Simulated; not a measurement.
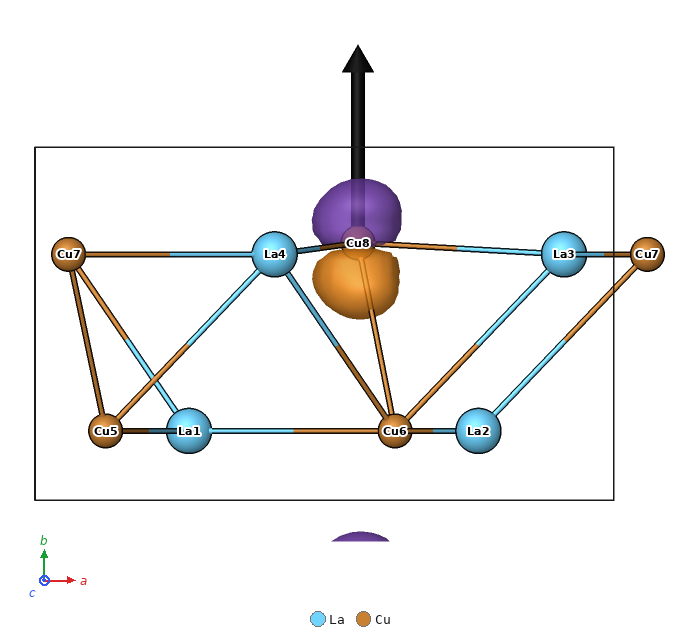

The picture shows: LaCu. Cu8 was moved by 0.15 Å along [0 1 0] in the axes of the cell drawn (arrow, not to scale). Change of the density less the rigid motion of the neutral atom's own density: orange surfaces at +0.02 and purple ones at −0.02 e/Å³, in the cell of the calculation (origin moved) seen along the c axis.

Space group Pnma. The cell comes from a database of computed structures, not from a measurement.

All numbers below come from DFT PBE, scalar-relativistic, plane waves, PAW.

In a PAW calculation such maps are meaningful between the atoms, not at the nuclei.

### How do the electrons respond beyond following the atom?

About 0.14 e is rearranged in the cell. Outside the cores the largest gain lies at the edge of the masked core of Cu, and the largest loss lies there too, on other sides.

### How much does the computed force on the atom change?

The force on it changes by 0.51 eV/Å along the move, against it: a stiffness of about 3.4 eV/Å² for this sublattice shift.

Timing: of two timed runs behind this (inputs of 8 atoms), the shorter took 2.8 min of wall time and the longer 7 min, on 2 threads of Arm Neoverse N1. The hosts were shared, so the times are rough. The program was a development build.
